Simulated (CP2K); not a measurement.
# EuMn2P2 (P-3m1) in CP2K: a series of runs

Aim: see how the results for EuMn2P2 move with the level of theory and the settings. Levels: PBEsol, r2SCAN. Tasks: band structure.

Program: CP2K 2026.2. These are calculated values, not measurements. Logs are shortened: lines on timing, memory, paths and dates and some standing lists are left out, and cuts for length are marked.

**What was measured.**

From “Magnetic phase crossover in strongly correlated EuMn2P2”, 2022, arxiv:2209.01707, for a bulk crystal of EuMn2P2: band gap 0.2 eV (from transport).

How close the calculation comes is told below.

## Step 1: The crystal as given

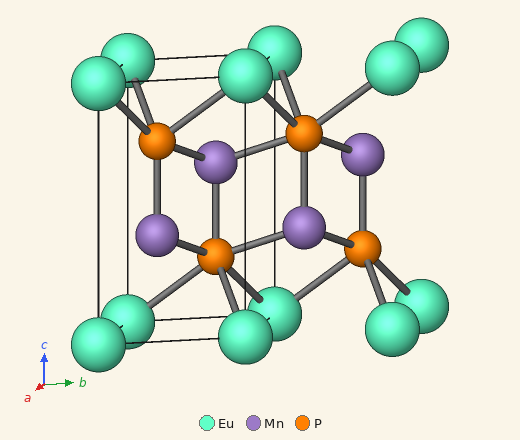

The structure, seen slightly off an axis (europium green, manganese light purple, phosphorus orange).

## Step 2: Band structure, PBEsol, collinear spin, ferromagnetic start

eumn2p2_bands.inp reads:

```
&GLOBAL
  PROJECT eumn2p2_bands
  RUN_TYPE ENERGY_FORCE
  PRINT_LEVEL LOW
&END GLOBAL
&FORCE_EVAL
  METHOD QS
  STRESS_TENSOR ANALYTICAL
  &DFT
    BASIS_SET_FILE_NAME BASIS_MOLOPT_UCL
    BASIS_SET_FILE_NAME BASIS_MOLOPT
    BASIS_SET_FILE_NAME BASIS_MOLOPT_UZH
    POTENTIAL_FILE_NAME GTH_POTENTIALS
    UKS T
    MULTIPLICITY 16
    &MGRID
      CUTOFF 500
      REL_CUTOFF 60
      NGRIDS 5
    &END MGRID
    &QS
      METHOD GPW
      EPS_DEFAULT 1.0E-9
    &END QS
    &KPOINTS
      SCHEME MONKHORST-PACK 8 8 4
      GAMMA_CENTERED T
      SYMMETRY T
      SYMMETRY_BACKEND SPGLIB
    &END KPOINTS
    &SCF
      SCF_GUESS ATOMIC
      EPS_SCF 1.0E-6
      MAX_SCF 150
      ADDED_MOS 27 42
      CHOLESKY OFF
      EPS_EIGVAL 1.0E-7
      &DIAGONALIZATION ON
        ALGORITHM STANDARD
      &END DIAGONALIZATION
      &MIXING ON
        METHOD PULAY_MIXING
        ALPHA 0.4
        BETA 1.5
        NBUFFER 6
      &END MIXING
      &SMEAR ON
        METHOD FERMI_DIRAC
        ELECTRONIC_TEMPERATURE [K] 300.557
      &END SMEAR
    &END SCF
    &XC
      &XC_FUNCTIONAL
        &PBE
          PARAMETRIZATION PBESOL
        &END PBE
      &END XC_FUNCTIONAL
    &END XC
    &PRINT
      &KPOINTS ON
      &END KPOINTS
      &MULLIKEN ON
      &END MULLIKEN
      &MO ON
        ENERGIES T
        OCCUPATION_NUMBERS T
        &EACH
          QS_SCF 0
        &END EACH
        ADD_LAST NUMERIC
      &END MO
      &LOWDIN ON
      &END LOWDIN
      &HIRSHFELD ON
        SHAPE_FUNCTION DENSITY
      &END HIRSHFELD
      &BAND_STRUCTURE
        FILE_NAME bands.bs
        ADDED_MOS 6
        &KPOINT_SET
          UNITS B_VECTOR
          NPOINTS 10
          SPECIAL_POINT GAMMA 0.00000000 0.00000000 0.00000000
          SPECIAL_POINT M 0.50000000 0.00000000 0.00000000
          SPECIAL_POINT K 0.33333333 0.33333333 0.00000000
          SPECIAL_POINT GAMMA 0.00000000 0.00000000 0.00000000
          SPECIAL_POINT A 0.00000000 0.00000000 0.50000000
          SPECIAL_POINT L 0.50000000 0.00000000 0.50000000
          SPECIAL_POINT H 0.33333333 0.33333333 0.50000000
          SPECIAL_POINT A 0.00000000 0.00000000 0.50000000
        &END KPOINT_SET
        &KPOINT_SET
          UNITS B_VECTOR
          NPOINTS 10
          SPECIAL_POINT L 0.50000000 0.00000000 0.50000000
          SPECIAL_POINT M 0.50000000 0.00000000 0.00000000
        &END KPOINT_SET
        &KPOINT_SET
          UNITS B_VECTOR
          NPOINTS 10
          SPECIAL_POINT K 0.33333333 0.33333333 0.00000000
          SPECIAL_POINT H 0.33333333 0.33333333 0.50000000
        &END KPOINT_SET
      &END BAND_STRUCTURE
    &END PRINT
  &END DFT
  &SUBSYS
    &CELL
      A 4.1430000000 0.0000000000 0.0000000000
      B -2.0715000000 3.5879432479 0.0000000000
      C 0.0000000000 0.0000000000 7.0340000000
      PERIODIC XYZ
    &END CELL
    &COORD
      SCALED
      Eu  0.0000000000 0.0000000000 0.0000000000
      Mn  0.6666666667 0.3333333333 0.3800000000
      Mn  0.3333333333 0.6666666667 0.6200000000
      P   0.6666666667 0.3333333333 0.7400000000
      P   0.3333333333 0.6666666667 0.2600000000
    &END COORD
    &KIND Eu
      BASIS_SET DZVP-MOLOPT-SR-GTH-q17
      POTENTIAL GTH-PBE-q17
      MAGNETIZATION 7.0
    &END KIND
    &KIND Mn
      BASIS_SET DZVP-MOLOPT-SR-GTH-q15
      POTENTIAL GTH-PBE-q15
      MAGNETIZATION 4.0
    &END KIND
    &KIND P
      BASIS_SET DZVP-MOLOPT-PBE-GTH-q5
      POTENTIAL GTH-PBE-q5
      POTENTIAL_FILE_NAME POTENTIAL_UZH
    &END KIND
    &PRINT
      &ATOMIC_COORDINATES ON
      &END ATOMIC_COORDINATES
      &CELL ON
      &END CELL
    &END PRINT
  &END SUBSYS
  &PRINT
    &FORCES ON
    &END FORCES
    &STRESS_TENSOR ON
    &END STRESS_TENSOR
  &END PRINT
&END FORCE_EVAL
```

Potentials or basis: GTH_POTENTIALS Eu GTH-PBE-q17, Mn GTH-PBE-q15; POTENTIAL_UZH P GTH-PBE-q5; DZVP-MOLOPT-SR-GTH, DZVP-MOLOPT-PBE-GTH basis.

The run is started by

```sh
OMP_NUM_THREADS=1 mpirun -n 4 cp2k.psmp -i eumn2p2_bands.inp -o eumn2p2_bands.out
```

eumn2p2_bands.out:

```text

 CP2K| version string:                                       CP2K version 2026.2
 CP2K| Input file name                                         eumn2p2_bands.inp

 GLOBAL| Force Environment number                                              1
 GLOBAL| Basis set file name                                    BASIS_MOLOPT_UCL
 GLOBAL| Potential file name                                      GTH_POTENTIALS
 GLOBAL| MM Potential file name                                     MM_POTENTIAL
 GLOBAL| Coordinate file name                                      __STD_INPUT__
 GLOBAL| Method name                                                        CP2K
 GLOBAL| Project name                                              eumn2p2_bands
 GLOBAL| Run type                                                   ENERGY_FORCE
 GLOBAL| FFT library                                                       FFTW3
 GLOBAL| Diagonalization library                                       ScaLAPACK
 GLOBAL| Cholesky decomposition library                                ScaLAPACK
 GLOBAL| DGEMM library                                                      BLAS
 GLOBAL| Direct generalized diagonalization requested                          F
 GLOBAL| Matrix multiplication library                                 ScaLAPACK
 GLOBAL| Global print level                                                  LOW
 GLOBAL| Total number of message passing processes                             4
 GLOBAL| Number of threads for this process                                    1
 GLOBAL| CPU model name                                 Intel(R) Xeon(R) 6975P-C

 CELL| Volume [angstrom^3]:                                           104.559347
 CELL| Vector a [angstrom]:       4.143     0.000     0.000   |a| =     4.143000
 CELL| Vector b [angstrom]:      -2.071     3.588     0.000   |b| =     4.143000
 CELL| Vector c [angstrom]:       0.000     0.000     7.034   |c| =     7.034000
 CELL| Angle (b,c), alpha [degree]:                                    90.000000
 CELL| Angle (a,c), beta  [degree]:                                    90.000000
 CELL| Angle (a,b), gamma [degree]:                                   120.000000
 CELL| Numerically orthorhombic:                                              NO
 CELL| Periodicity                                                           XYZ

 CELL_REF| Volume [angstrom^3]:                                       104.559347
 CELL_REF| Vector a [angstrom     4.143     0.000     0.000   |a| =     4.143000
 CELL_REF| Vector b [angstrom    -2.071     3.588     0.000   |b| =     4.143000
 CELL_REF| Vector c [angstrom     0.000     0.000     7.034   |c| =     7.034000
 CELL_REF| Angle (b,c), alpha [degree]:                                90.000000
 CELL_REF| Angle (a,c), beta  [degree]:                                90.000000
 CELL_REF| Angle (a,b), gamma [degree]:                               120.000000
 CELL_REF| Numerically orthorhombic:                                          NO
 CELL_REF| Periodicity                                                       XYZ
[... 9 lines left out ...]
 TOTAL NUMBERS AND MAXIMUM NUMBERS

  Total number of            - Atomic kinds:                                   3
                             - Atoms:                                          5
                             - Shell sets:                                     5
[... 1146 lines left out ...]
 # Total charge and spin       36.347419    20.652581    -0.000000    15.694837

 !-----------------------------------------------------------------------------!

 !-----------------------------------------------------------------------------!
                           Hirshfeld Charges

  #Atom  Element  Kind  Ref Charge     Population       Spin moment  Net charge
      1       Eu     1      17.000   11.969   4.810            7.159      0.221
      2       Mn     2      15.000    9.517   5.421            4.096      0.062
      3       Mn     2      15.000    9.517   5.421            4.096      0.062
      4       P      3       5.000    2.672   2.501            0.171     -0.173
      5       P      3       5.000    2.672   2.501            0.171     -0.173

  Total Charge                                                           -0.000
 !-----------------------------------------------------------------------------!

 LOWDIN POPULATION ANALYSIS

 #  Atom  Element  Kind  Atomic population (alpha,beta) Net charge  Spin moment
       1     Eu       1        12.890131     5.603117    -1.493248     7.287015
       2     Mn       2         9.555438     5.349413     0.095149     4.206026
       3     Mn       2         9.555438     5.349413     0.095149     4.206025
       4     P        3         2.173205     2.175320     0.651475    -0.002114
       5     P        3         2.173206     2.175319     0.651475    -0.002114
 # Total charge and spin       36.347419    20.652581    -0.000000    15.694837

 KPOINTS| Band Structure Calculation
 KPOINTS| Number of k-point sets                                               3
 KPOINTS| Number of added MOs/bands                                            6
 KPOINTS| Number of k-points in set    1                                      71
 KPOINTS| In units of b-vector [2pi/Bohr]
 KPOINTS| Special point     1       GAMMA     0.000000     0.000000     0.000000
 KPOINTS| Special point     2           M     0.500000     0.000000     0.000000
 KPOINTS| Special point     3           K     0.333333     0.333333     0.000000
 KPOINTS| Special point     4       GAMMA     0.000000     0.000000     0.000000
 KPOINTS| Special point     5           A     0.000000     0.000000     0.500000
 KPOINTS| Special point     6           L     0.500000     0.000000     0.500000
 KPOINTS| Special point     7           H     0.333333     0.333333     0.500000
 KPOINTS| Special point     8           A     0.000000     0.000000     0.500000
 KPOINTS| Number of k-points in set    2                                      11
 KPOINTS| In units of b-vector [2pi/Bohr]
 KPOINTS| Special point     1           L     0.500000     0.000000     0.500000
 KPOINTS| Special point     2           M     0.500000     0.000000     0.000000
 KPOINTS| Number of k-points in set    3                                      11
 KPOINTS| In units of b-vector [2pi/Bohr]
 KPOINTS| Special point     1           K     0.333333     0.333333     0.000000
 KPOINTS| Special point     2           H     0.333333     0.333333     0.500000

 ENERGY| Total FORCE_EVAL ( QS ) energy [hartree]           -314.046995463700625

 FORCES| Atomic forces [hartree/bohr]
 FORCES|   Atom     x               y               z               |f|
 FORCES|      1 -8.48047369E-11  3.53901156E-10 -2.91338661E-08   2.91361389E-08
 FORCES|      2  1.32899905E-07 -8.14132930E-08 -4.79809635E-03   4.79809635E-03
 FORCES|      3 -1.32800141E-07  8.16639075E-08  4.79811957E-03   4.79811958E-03
 FORCES|      4  1.86461496E-07 -1.08705851E-07 -1.50569272E-02   1.50569272E-02
 FORCES|      5 -1.86475591E-07  1.08101209E-07  1.50569330E-02   1.50569330E-02
 FORCES| Sum     8.63972735E-13 -1.26010552E-13 -8.34722118E-11
 FORCES| Total atomic force                                       8.34767780E-11

 STRESS| Analytical stress tensor [bar]
 STRESS|                        x                   y                   z
 STRESS|      x       -4.86664104791E+04   6.37641746235E+00   2.77839348318E-01
 STRESS|      y        6.37641746235E+00  -4.86591044041E+04  -1.94741753346E-01
 STRESS|      z        2.77839348318E-01  -1.94741753346E-01  -4.63157790738E+04
 STRESS| 1/3 Trace                                            -4.78804313190E+04
 STRESS| Determinant                                          -1.09678724781E+14

 STRESS| Eigenvectors and eigenvalues of the analytical stress tensor [bar]
 STRESS|                        1                   2                   3
 STRESS| Eigenvalues  -4.86701061895E+04  -4.86554087426E+04  -4.63157790249E+04
 STRESS|      x           0.865187793198      0.501447971962      0.000117973186
 STRESS|      y          -0.501447965283      0.865187801151     -0.000082783854
 STRESS|      z          -0.000143580757      0.000012466166      0.999999989615
```

Wall time 3.6 min (4 MPI ranks of Intel Xeon 6975P-C (Granite Rapids), shared host).

What came out:

* Free energy: -8545.6533 eV
* Pressure: -4.8 GPa
* Largest force: 0.774 eV/Å
* Band gap on the k mesh: none (metal or under the smearing width)
* Net moment: 15.69 μB per cell
* Absolute moment: 15.95 μB per cell
* Site moments: Eu +7.23; Mn +4.34; P -0.11 μB
* Mulliken charges: Eu +0.28; Mn +0.38; P -0.52 e
* Hirshfeld charges: Eu +0.22; Mn +0.06; P -0.17 e

Forces on the atoms (eV/Å):
```
Eu   0.000  0.000  0.000
Mn   0.000  0.000 -0.247
Mn   0.000  0.000  0.247
P    0.000  0.000 -0.774
P    0.000  0.000  0.774
```

Stress tensor (GPa, compression positive):
```
-4.87  0.00  0.00
 0.00 -4.87  0.00
 0.00  0.00 -4.63
```

Levels at the corners of the path, in eV from the Fermi level:
Spin up:
```
point  band 33  band 34  band 35  band 36  band 37  band 38  band 39  band 40  band 41  band 42
    Γ    -0.45    -0.45     0.97     1.18     1.18     1.33     2.06     2.67     2.67     2.72
    M    -0.68    -0.67    -0.56    -0.52    -0.39     1.72     3.79     3.90     5.12     5.20
    K    -0.69    -0.68    -0.64    -0.64    -0.29     3.40     3.68     3.68     3.89     3.89
    Γ    -0.45    -0.45     0.97     1.18     1.18     1.33     2.06     2.67     2.67     2.72
    A    -0.62    -0.24    -0.24     0.58     0.58     1.97     2.75     2.75     3.02     4.01
    L    -0.68    -0.67    -0.66     0.11     0.36     1.21     3.02     3.44     4.15     4.44
    H    -0.69    -0.66    -0.65    -0.57    -0.57     2.76     2.76     3.90     5.15     5.15
    A    -0.62    -0.24    -0.24     0.58     0.58     1.97     2.75     2.75     3.02     4.01
    L    -0.68    -0.67    -0.66     0.11     0.36     1.21     3.02     3.44     4.15     4.44
    M    -0.68    -0.67    -0.56    -0.52    -0.39     1.72     3.79     3.90     5.12     5.20
    K    -0.69    -0.68    -0.64    -0.64    -0.29     3.40     3.68     3.68     3.89     3.89
    H    -0.69    -0.66    -0.65    -0.57    -0.57     2.76     2.76     3.90     5.15     5.15
```
Spin down:
```csv
point,band 18,band 19,band 20,band 21,band 22,band 23,band 24,band 25
Γ,-2.33,-2.33,-2.18,0.11,0.11,1.16,1.59,1.59
M,-2.56,-2.37,-2.11,-0.61,0.25,0.33,0.86,1.03
K,-2.62,-2.35,-2.35,-0.33,0.21,0.64,0.64,1.23
Γ,-2.33,-2.33,-2.18,0.11,0.11,1.16,1.59,1.59
A,-2.67,-2.12,-2.12,0.38,0.38,1.16,1.16,1.29
L,-2.51,-2.25,-2.16,0.04,0.13,0.14,0.63,1.15
H,-3.08,-2.48,-2.48,-0.21,0.32,0.39,0.39,1.02
A,-2.67,-2.12,-2.12,0.38,0.38,1.16,1.16,1.29
L,-2.51,-2.25,-2.16,0.04,0.13,0.14,0.63,1.15
M,-2.56,-2.37,-2.11,-0.61,0.25,0.33,0.86,1.03
K,-2.62,-2.35,-2.35,-0.33,0.21,0.64,0.64,1.23
H,-3.08,-2.48,-2.48,-0.21,0.32,0.39,0.39,1.02
```

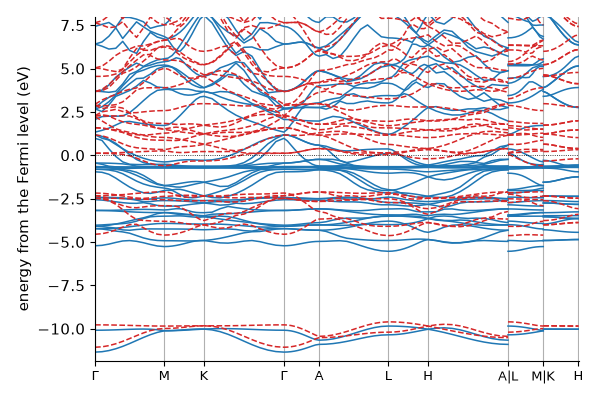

Bands along the path; spin up solid blue, spin down dashed red. Deeper bands lie below the picture.

Caveat: Mulliken charges move with the basis; the potentials were made for another functional, which shifts forces and pressure; spin-orbit coupling is left out, which moves the levels of the heavy elements; the basis of atomic orbitals isn't converged, which shifts pressures, moduli and gaps; without U or exact exchange the open f shell lies at the Fermi level, which spoils levels, moments and volumes; only a ferromagnetic start was run, and an antiferromagnetic order may lie lower in energy. The state reached can hang on the start; a lower one may exist.

[end of part 1 of 2]
